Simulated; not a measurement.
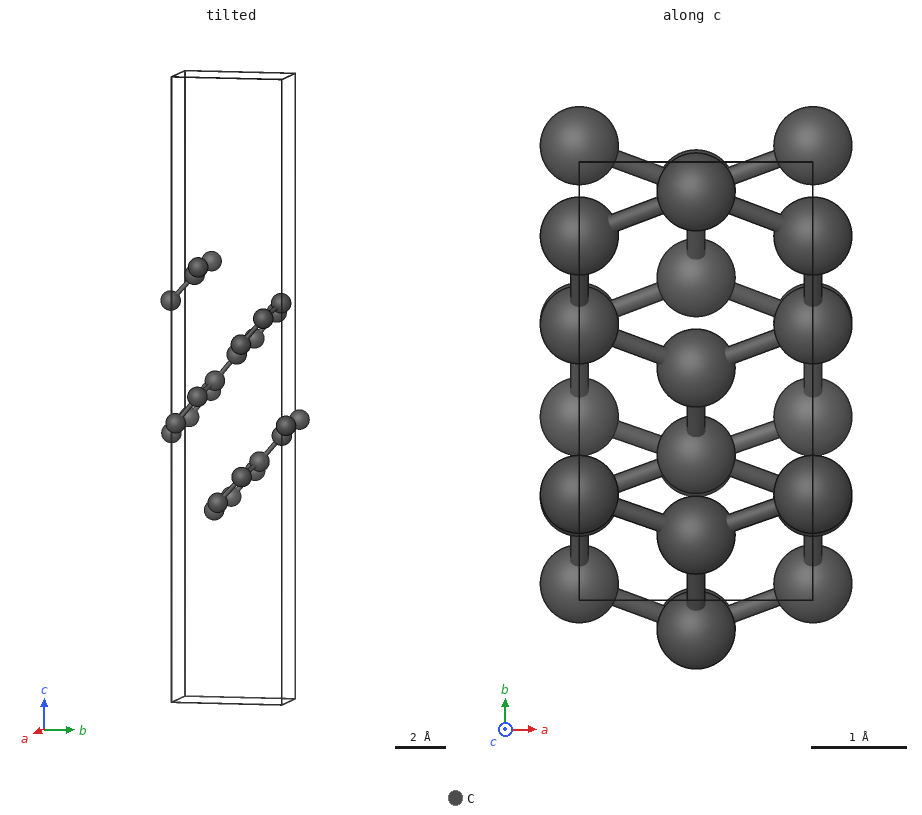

Shown here is a ball-and-stick view of the crystal, taken slightly off an axis and along the c axis. Lines trace the edges of the simulation cell.

The element is carbon. The cell holds 14 atoms. Counting contacts within bonding distance, the coordination numbers are C 2 to 3 (mean 2.9). The bonds build C chains along [100].

Origin of the cell: a structure based on an entry of the Materials Project, from which, or from its relaxed cell, a slab was cut. The atoms were relaxed in a fixed cell with DFT PBEsol, scalar-relativistic, plane waves, PAW.

Cost: the PBEsol relaxation behind this (14 atoms in its input) took 6.8 min of wall time on one thread of Arm Neoverse V1, with a peak memory of 0.53 GiB. The host was shared with other jobs. The program was a development build.
